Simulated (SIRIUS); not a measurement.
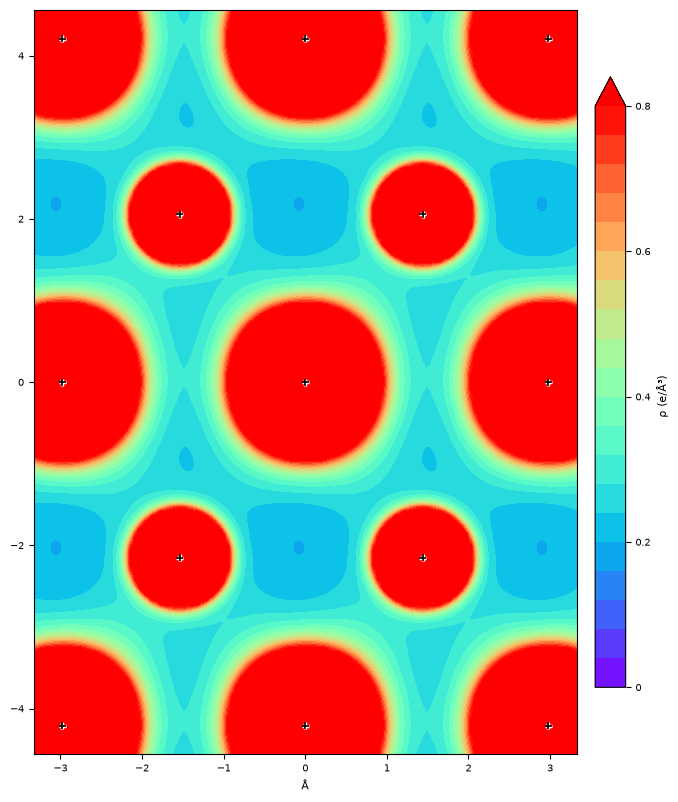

The total electron density on a plane through atoms (crosses mark nuclei in the plane).

Method: Kohn-Sham DFT of a periodic cell, PBEsol, all-electron FP-LAPW (SIRIUS).

Candidates:
A. AlN, a = 3.11 Å, b = 3.11 Å, c = 4.98 Å, α = 90.00°, β = 90.00°, γ = 120.00°. Space group P6₃mc.
B. ZrSeS, a = 3.75 Å, b = 3.75 Å, c = 6.23 Å, α = 90.00°, β = 90.00°, γ = 120.00°. Space group P3m1; a cell that goes back to a database of computed crystals (as listed there, or changed since), not necessarily the ambient phase.
C. AlRh, a = 2.98 Å, b = 2.98 Å, c = 2.98 Å, α = 90.00°, β = 90.00°, γ = 90.00°. Space group P1; a cell that goes back to a database of computed crystals (as listed there, or changed since), not necessarily the ambient phase; not relaxed (largest force 0.7 eV/Å).

Q: Which system is this?

A: Candidate C: AlRh on the (101) plane of the conventional cell, which holds Rh and Al. Al–Rh (2.51 Å): ρ at the midpoint is about 0.4 e/Å³, with its minimum of 0.3 e/Å³ about 0.9 Å from Al. Al–Rh (2.59 Å): ρ is about 0.35 e/Å³ halfway, with its minimum of 0.27 e/Å³ about 1.0 Å from Al.

Run times: 3 timed runs behind this (PBEsol single point; inputs of 2 to 4 atoms) took 2.8 to 7.2 min of wall time each, on 1 to 2 threads of Arm Neoverse V1 or Intel Xeon at 2.5 GHz (Skylake/Cascade Lake). The hosts were shared with other jobs, which can slow a run.
